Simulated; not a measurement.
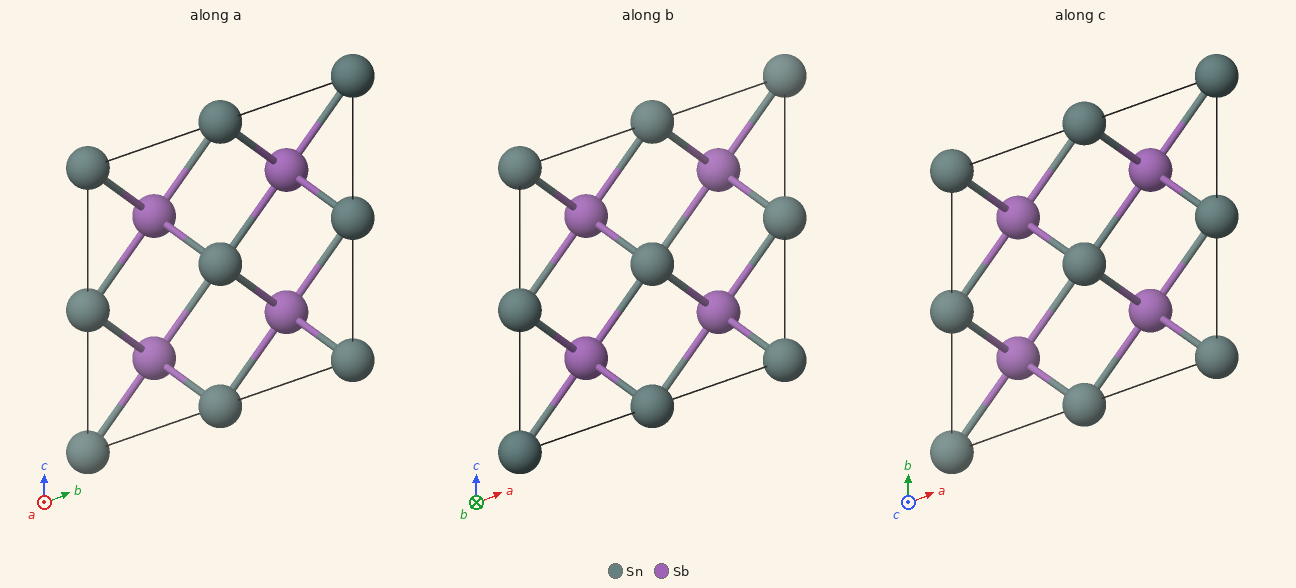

The crystal in a ball-and-stick representation, seen along the a axis, along the b axis and along the c axis. The wireframe shows the unit cell.

Lattice: a = 8.614 Å, b = 8.614 Å, c = 8.707 Å, α = 60.36°, β = 60.36°, γ = 60.00°.

Contacts drawn as bonds: Sb–Sn up to 3.39 Å (cut-off distances).

The composition is SnSb.

### What does the coordination shell of Sn look like?

Six Sb in an octahedral arrangement at about 3.1 Å.

### Which atoms are bonded to Sb?

Six Sn in an octahedral arrangement at about 3.1 Å.

### Describe the connectivity.

The bonds build a three-dimensional framework.

### Which symmetric structure lies closest to this one?

Strictly the space group is R-3m (No. 166, within 0.01 Å). It is a distorted form of a face-centred cubic structure, space group Fm-3m (No. 225) within 0.25 Å: rock salt (NaCl type).

Starting structure: a structure as deposited in the Crystallography Open Database. Earlier steps of the study may have refined or changed the cell and positions. It went into a calculation with the program.

Run time: the PBE single point behind this (16 atoms in its input) took 8 s on 4 threads of Arm Neoverse V1, with a peak memory of 1.4 GiB. Launch command: `dft run input.yaml --threads 4 --pin off --max-ram 5120MiB --backend cpu --events-out ev --progress --plain --runs-dir out`. The host was shared, so the time is rough. The program was a development build.
